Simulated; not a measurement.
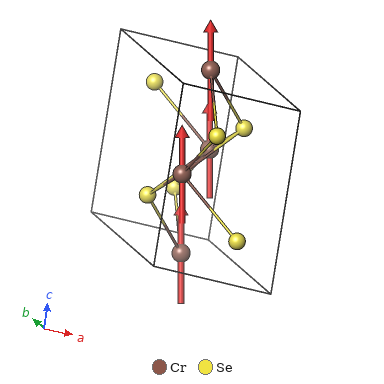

We look at a ball-and-stick model of the crystal slightly off an axis. The outline marks the cell (the run's own, in a reduced setting). Arrows are the site magnetic moments above 0.25 μB (those induced on non-metal atoms are left out); longer means larger, and red and blue are up and down (without spin-orbit coupling the axis itself is arbitrary).

This is the state reached for Cr3Se4. All computed values are from DFT PBE, scalar-relativistic, plane waves, PAW. Settings: a cutoff energy of 420 eV, k-points about 0.15 Å⁻¹ apart, Gaussian smearing of 0.1 eV, collinear spins.

Name the magnetic order and give the moments.

Answer. Ferromagnetic (within this cell). Site moments: 3 Cr +3.0 to +3.2 μB. The net spin moment of the whole cell is 10.0 μB, including what lies between the atoms and on sites without an arrow.

The initial geometry was a structure as deposited in the Crystallography Open Database. Atoms and cell were optimised with DFT PBE, scalar-relativistic, plane waves, PAW.

Time and hardware: the PBE cell relaxation behind this (7 atoms in its input) took 8.7 min (wall time) on 4 threads of Intel Xeon 6975P-C (Granite Rapids), with a peak memory of 3.8 GiB. The host was shared, and the program was a development build.
